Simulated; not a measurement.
Consider ZrGeS.

The calculation's input:

```
crystal:
  lattice:
    - [3.626, 0.0, 0.0]
    - [0.0, 3.626, 0.0]
    - [0.0, 0.0, 8.019]
  atoms:
    - { symbol: Zr, position: [0.0, 0.5, 0.276] }
    - { symbol: Zr, position: [0.5, 0.0, 0.724] }
    - { symbol: Ge, position: [0.0, 0.0, 0.0] }
    - { symbol: Ge, position: [0.5, 0.5, 0.0] }
    - { symbol: S, position: [0.0, 0.5, 0.622] }
    - { symbol: S, position: [0.5, 0.0, 0.378] }
basis:
  ecutwfc: 500
kpoints:
  mp_grid: { grid: [10, 10, 6] }
hamiltonian:
  xc: r2scan
scf:
  occupations: { method: gaussian, width: 0.1 }
output:
  forces: true
  stress: true
  eigenvalues: true
  populations: true
  write_density: true
  write_potential: true
  elf: true
  volumetric_format: npy
```

Run with:

```sh
dft run input.yaml --threads 2 --pin off --max-ram 5120MiB --backend cpu --events-out ev --progress --plain --runs-dir out
```

Below, planes, directions and counts refer to the conventional cell (a = 3.63 Å, b = 3.63 Å, c = 8.02 Å, α = 90.00°, β = 90.00°, γ = 90.00°).

Space group P4/nmm.

The calculation used an electronic-structure code, DFT r2SCAN, scalar-relativistic, plane waves, PAW.

**What can the converged valence pseudo-density and electron localisation function tell about the bonding?**

Zr–Ge (2.86 Å): ρ at the midpoint is about 0.28 e/Å³; the ELF peaks at about 0.65 in the valence shell of Ge, 1.2 Å from its nucleus, and is about 0.45 at the midpoint.
Zr–S (2.77 Å): ρ at the midpoint is about 0.3 e/Å³; the ELF peaks at about 0.90 in the valence shell of S, 0.8 Å from its nucleus, and is about 0.40 at the midpoint.

**Does the calculation make it a metal, or give it a gap?**

It has no gap at the Fermi level in this calculation.

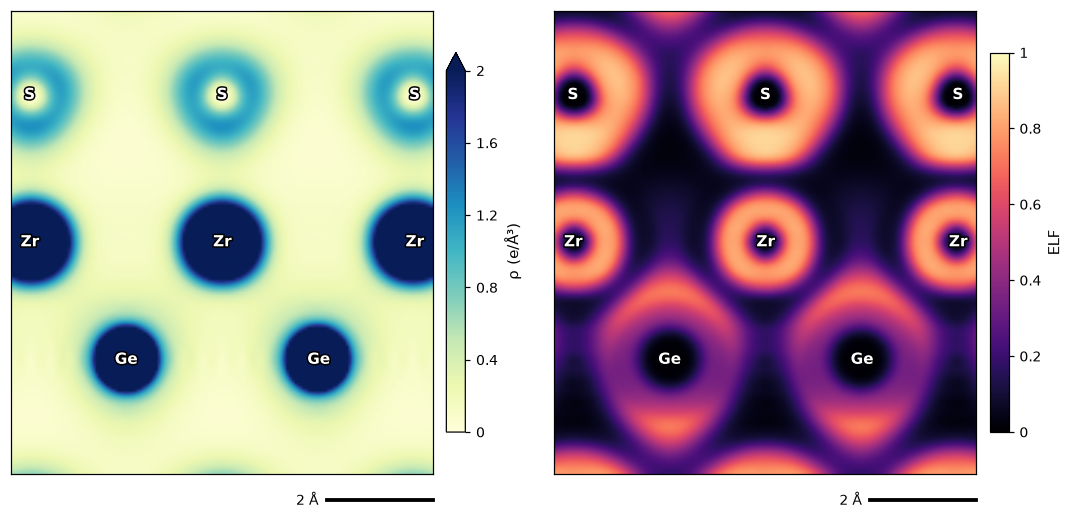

Computed valence pseudo-density and electron localisation function on the (010) plane of the conventional cell, in this order. 

In a PAW calculation such maps are meaningful between the atoms, not at the nuclei.
